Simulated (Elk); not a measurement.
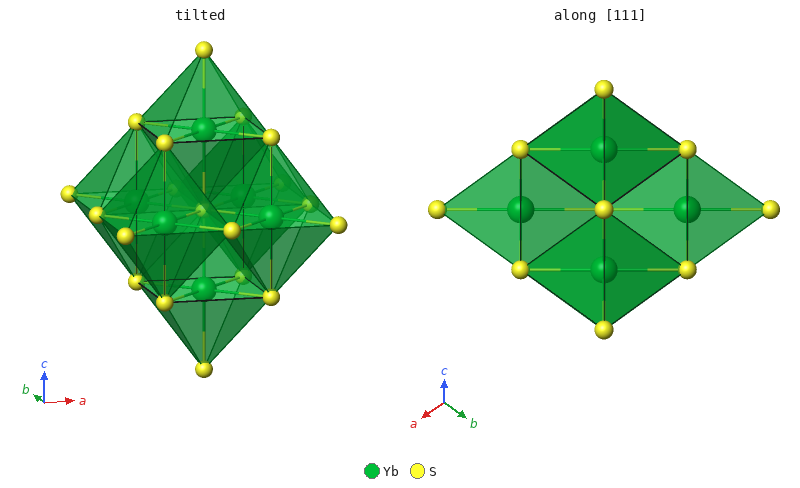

Structure drawing (polyhedral), viewed slightly off an axis and along [111]. The lines enclose the conventional unit cell; boundary atoms appear with their images. Some neighbours outside the box are added.

Describe this structure.

- It has the composition YbS.
- Symmetry: I4/mmm (No. 139), body-centred tetragonal lattice.
- One cell contains 2 Yb, 2 S, 4 atoms in all.
- The polyhedra are YbS6 octahedra; they share corners and edges.
- Each Yb is bonded to six S in an octahedral arrangement. Around each S lie six Yb in an octahedral arrangement.
- The bonds build a three-dimensional framework.

It goes back to a structure listed in the Materials Project. The cell was then strained or its atoms displaced on purpose. A calculation with Elk used it as input.

The Elk run behind this (2 atoms in its input) needed 73 s of wall time on one thread (processor not recorded).
